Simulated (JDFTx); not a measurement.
# Run report: Ni3Si, geometry relaxation (part 2 of 2)

Continued. System: Ni3Si (Pm-3m, 4 atoms in the cell). Method: Kohn-Sham DFT of a periodic cell, RPBE, PseudoDojo-SR-PBE-0.5-standard, spin-polarised (JDFTx 1.7.0 (patched build)); cutoff 1333.36 eV, 3×3×3 k-mesh, fermi-dirac of 0.05 eV, collinear spins. The structure derives from an entry of the Crystallography Open Database. The settings are looser than a standard set-up, so the numbers are not reference values.

## Log, continued
```
-------- Electronic minimization -----------
Will mix electronic density at each iteration.
	FillingsUpdate:  mu: +0.634886920  nElectrons: 58.000000  magneticMoment: [ Abs: 0.04308  Tot: +0.03205 ]
	FillingsUpdate:  mu: +0.634992782  nElectrons: 58.000000  magneticMoment: [ Abs: 0.04308  Tot: +0.03205 ]
SCF: Cycle:  0   F: -496.445702361693407   dF: -2.008e-08   |Residual|: 2.813e-05   |deigs|: 2.895e-06
	FillingsUpdate:  mu: +0.634986495  nElectrons: 58.000000  magneticMoment: [ Abs: 0.04305  Tot: +0.03203 ]
SCF: Cycle:  1   F: -496.445702363755174   dF: -2.062e-09   |Residual|: 3.653e-05   |deigs|: 5.188e-06
	FillingsUpdate:  mu: +0.634989289  nElectrons: 58.000000  magneticMoment: [ Abs: 0.04303  Tot: +0.03202 ]
SCF: Cycle:  2   F: -496.445702364535748   dF: -7.806e-10   |Residual|: 2.159e-05   |deigs|: 2.702e-06
	FillingsUpdate:  mu: +0.634992540  nElectrons: 58.000000  magneticMoment: [ Abs: 0.04296  Tot: +0.03197 ]
SCF: Cycle:  3   F: -496.445702364544047   dF: -8.299e-12   |Residual|: 1.960e-05   |deigs|: 3.807e-06
SCF: Converged (|Delta E|<1.000000e-09 for 2 iters).

Setting wave functions to eigenvectors of Hamiltonian
# Lattice vectors:
R =
[      6.69312            0            0  ]
[            0      6.69312            0  ]
[            0            0      6.69312  ]
unit cell volume = 299.837

# Strain tensor in Cartesian coordinates:
[ -4.37221e-05            0            0  ]
[            0 -4.37221e-05            0  ]
[            0            0 -4.37221e-05  ]

# Stress tensor in Cartesian coordinates [Eh/a0^3]:
[   4.4863e-06            0            0  ]
[            0   4.4863e-06            0  ]
[            0            0   4.4863e-06  ]

# Ionic positions in lattice coordinates:
ion Ni   0.500000000000000   0.500000000000000   0.000000000000000 1
ion Ni   0.500000000000000  -0.000000000000000   0.500000000000000 1
ion Ni  -0.000000000000000   0.500000000000000   0.500000000000000 1
ion Si   0.000000000000000   0.000000000000000   0.000000000000000 1

# Forces in Cartesian coordinates:
force Ni  -0.000000000000000  -0.000000000000000  -0.000000000000000 1
force Ni   0.000000000000000  -0.000000000000000   0.000000000000000 1
force Ni   0.000000000000000  -0.000000000000000   0.000000000000000 1
force Si   0.000000000000000   0.000000000000000   0.000000000000000 1

# Energy components:
   Eewald =     -312.8079855327112568
       EH =      165.8146566763256544
     Eloc =     -454.6023323057927996
      Enl =      -79.1275271313884616
      Exc =      -66.0931278773609705
 Exc_core =       11.3519964239185853
       KE =      239.0194790950203583
-------------------------------------
     Etot =     -496.4448406519889545
       TS =        0.0008617125550669
-------------------------------------
        F =     -496.4457023645440472

LatticeMinimize: Iter:   1  F: -496.445702364544047  |grad|_K:  3.481e-04  alpha:  1.000e+00  linmin: -1.000e+00

#--- Lowdin population analysis ---
# oxidation-state Ni +0.405 +0.405 +0.405
# magnetic-moments Ni +0.012 +0.012 +0.012
# oxidation-state Si -0.542
# magnetic-moments Si -0.002

-------- Electronic minimization -----------
Will mix electronic density at each iteration.
	FillingsUpdate:  mu: +0.634992540  nElectrons: 58.000000  magneticMoment: [ Abs: 0.04293  Tot: +0.03194 ]
	FillingsUpdate:  mu: +0.635207298  nElectrons: 58.000000  magneticMoment: [ Abs: 0.04294  Tot: +0.03195 ]
SCF: Cycle:  0   F: -496.445702733090116   dF: -9.935e-08   |Residual|: 7.667e-05   |deigs|: 8.113e-07
	FillingsUpdate:  mu: +0.635212170  nElectrons: 58.000000  magneticMoment: [ Abs: 0.04292  Tot: +0.03194 ]
SCF: Cycle:  1   F: -496.445702738891896   dF: -5.802e-09   |Residual|: 3.373e-05   |deigs|: 5.801e-06
	FillingsUpdate:  mu: +0.635211275  nElectrons: 58.000000  magneticMoment: [ Abs: 0.04288  Tot: +0.03191 ]
SCF: Cycle:  2   F: -496.445702740177012   dF: -1.285e-09   |Residual|: 8.413e-06   |deigs|: 1.650e-06
	FillingsUpdate:  mu: +0.635212419  nElectrons: 58.000000  magneticMoment: [ Abs: 0.04286  Tot: +0.03189 ]
SCF: Cycle:  3   F: -496.445702740336458   dF: -1.594e-10   |Residual|: 5.723e-06   |deigs|: 1.343e-06
	FillingsUpdate:  mu: +0.635212010  nElectrons: 58.000000  magneticMoment: [ Abs: 0.04283  Tot: +0.03187 ]
SCF: Cycle:  4   F: -496.445702740379545   dF: -4.309e-11   |Residual|: 4.698e-06   |deigs|: 9.612e-07
SCF: Converged (|Delta E|<1.000000e-09 for 2 iters).

Setting wave functions to eigenvectors of Hamiltonian
# Lattice vectors:
R =
[      6.69249            0            0  ]
[            0      6.69249            0  ]
[            0            0      6.69249  ]
unit cell volume = 299.753

# Strain tensor in Cartesian coordinates:
[ -0.000137466            0            0  ]
[            0 -0.000137466            0  ]
[            0            0 -0.000137466  ]

# Stress tensor in Cartesian coordinates [Eh/a0^3]:
[  3.61852e-06            0            0  ]
[            0  3.61852e-06            0  ]
[            0            0  3.61852e-06  ]

# Ionic positions in lattice coordinates:
ion Ni   0.500000000000000   0.500000000000000   0.000000000000000 1
ion Ni   0.500000000000000  -0.000000000000000   0.500000000000000 1
ion Ni  -0.000000000000000   0.500000000000000   0.500000000000000 1
ion Si  -0.000000000000000   0.000000000000000   0.000000000000000 1

# Forces in Cartesian coordinates:
force Ni   0.000000000000000  -0.000000000000000  -0.000000000000000 1
force Ni  -0.000000000000000   0.000000000000000  -0.000000000000000 1
force Ni  -0.000000000000000  -0.000000000000000  -0.000000000000000 1
force Si   0.000000000000000  -0.000000000000000  -0.000000000000000 1

# Energy components:
   Eewald =     -312.8373133198778078
       EH =      165.7969962058220972
     Eloc =     -454.5559220355364687
      Enl =      -79.1273106260747028
      Exc =      -66.0935332227671779
 Exc_core =       11.3519963884688853
       KE =      239.0202453909115832
-------------------------------------
     Etot =     -496.4448412190536146
       TS =        0.0008615213259098
-------------------------------------
        F =     -496.4457027403795450

LatticeMinimize: Iter:   2  F: -496.445702740379545  |grad|_K:  2.807e-04  alpha:  1.000e+00  linmin: -1.000e+00
LatticeMinimize: Converged (|Delta F|<1.000000e-06 for 2 iters).

#--- Lowdin population analysis ---
# oxidation-state Ni +0.405 +0.405 +0.405
# magnetic-moments Ni +0.012 +0.012 +0.012
# oxidation-state Si -0.542
# magnetic-moments Si -0.002

Dumping 'run.eigStats' ...
	eMin: -3.158627 at state 0 ( [ +0.000000 +0.000000 +0.000000 ] spin 1 )
	HOMO: +0.633506 at state 5 ( [ +0.000000 +0.000000 +0.333333 ] spin -1 )
	mu  : +0.635212
	LUMO: +0.643005 at state 3 ( [ +0.333333 +0.333333 +0.333333 ] spin 1 )
	eMax: +1.247777 at state 3 ( [ +0.333333 +0.333333 +0.333333 ] spin 1 )
	HOMO-LUMO gap: +0.009499
	Optical gap  : +0.017118 at state 7 ( [ +0.333333 +0.333333 +0.333333 ] spin -1 )
Done!
```

## Trajectory as extended XYZ (Å, eV, eV/Å), 3 frames, from step=0 to step=2
```
4
Lattice="3.5420 0.0000 0.0000 0.0000 3.5420 0.0000 0.0000 0.0000 3.5420" Properties=species:S:1:pos:R:3:forces:R:3 step=0 energy=-13508.97575
Ni    1.7710    1.7710    0.0000    0.0000   0.0000   0.0000
Ni    1.7710    0.0000    1.7710    0.0000   0.0000   0.0000
Ni    0.0000    1.7710    1.7710    0.0000   0.0000   0.0000
Si    0.0000    0.0000    0.0000    0.0000   0.0000   0.0000
4
Lattice="3.5418 0.0000 0.0000 0.0000 3.5418 0.0000 0.0000 0.0000 3.5418" Properties=species:S:1:pos:R:3:forces:R:3 step=1 energy=-13508.97576
Ni    1.7709    1.7709    0.0000    0.0000   0.0000   0.0000
Ni    1.7709    0.0000    1.7709    0.0000   0.0000   0.0000
Ni    0.0000    1.7709    1.7709    0.0000   0.0000   0.0000
Si    0.0000    0.0000    0.0000    0.0000   0.0000   0.0000
4
Lattice="3.5415 0.0000 0.0000 0.0000 3.5415 0.0000 0.0000 0.0000 3.5415" Properties=species:S:1:pos:R:3:forces:R:3 step=2 energy=-13508.97577
Ni    1.7708    1.7708    0.0000    0.0000   0.0000   0.0000
Ni    1.7708    0.0000    1.7708    0.0000   0.0000   0.0000
Ni    0.0000    1.7708    1.7708    0.0000   0.0000   0.0000
Si    0.0000    0.0000    0.0000    0.0000   0.0000   0.0000
```

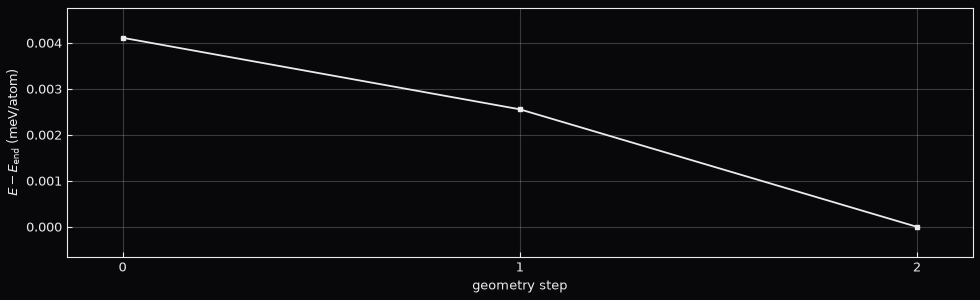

Progress of the relaxation, step by step (steps are counted from 0). Over 2 geometry steps the energy falls by next to nothing (0.0 meV per atom). All forces vanish by symmetry, so only the cell relaxes. The atoms keep their places (all moves are under 0.005 Å). The lattice vectors keep their values. The space group stays Pm-3m (No. 221).

The run was set up as follows.

## Input file
```
lattice \
    6.6934099334     0.0000000000     0.0000000000 \
    0.0000000000     6.6934099334     0.0000000000 \
    0.0000000000     0.0000000000     6.6934099334
coords-type Lattice
ion Ni     0.5000000000     0.5000000000     0.0000000000 1
ion Ni     0.5000000000     0.0000000000     0.5000000000 1
ion Ni     0.0000000000     0.5000000000     0.5000000000 1
ion Si     0.0000000000     0.0000000000     0.0000000000 1

ion-species pseudo/Ni.upf
ion-species pseudo/Si.upf
elec-cutoff 49 392
elec-ex-corr gga-x-rpbe gga-c-pbe
kpoint-folding 3 3 3
elec-smearing Fermi 0.0018374661
elec-n-bands 40
spintype z-spin
initial-magnetic-moments Ni 1 1 1
elec-initial-magnetization 3 no
electronic-SCF nIterations 100 energyDiffThreshold 1e-09
electronic-minimize nIterations 30 energyDiffThreshold 1e-7
forces-output-coords Cartesian
lattice-minimize nIterations 40 energyDiffThreshold 1e-6

dump-name run.$VAR
dump End Ecomponents EigStats BandEigs Kpoints Forces Stress
```

Run as:
```bash
jdftx -c 1 -i SiNi3.in -o SiNi3.out
```

## Summary

- outcome: converged
- space group (tolerance 0.01 Å): Pm-3m (221)
- electrons treated: 58
- free energy: −13508.9758 eV
- Fermi energy: 17.285 eV
- gap on the k-point mesh: none (metallic)
- net moment of the cell: 0.03 μB
- integrated absolute moment: 0.04 μB
- pressure: −0.11 GPa
- final volume: 44.42 Å³
- largest force (length of the vector) at the end: under 0.001 eV/Å
- final cell: a = 3.542 Å, b = 3.542 Å, c = 3.542 Å, α = 90.00°, β = 90.00°, γ = 90.00°
- hardware: 1 thread of Intel Xeon (Granite Rapids), 32 GiB of memory available, shared host

## Remarks

The settings depart from the standard set-up of this series, which can bear on the numbers. Points of doubt noted for this run: coarse mesh.
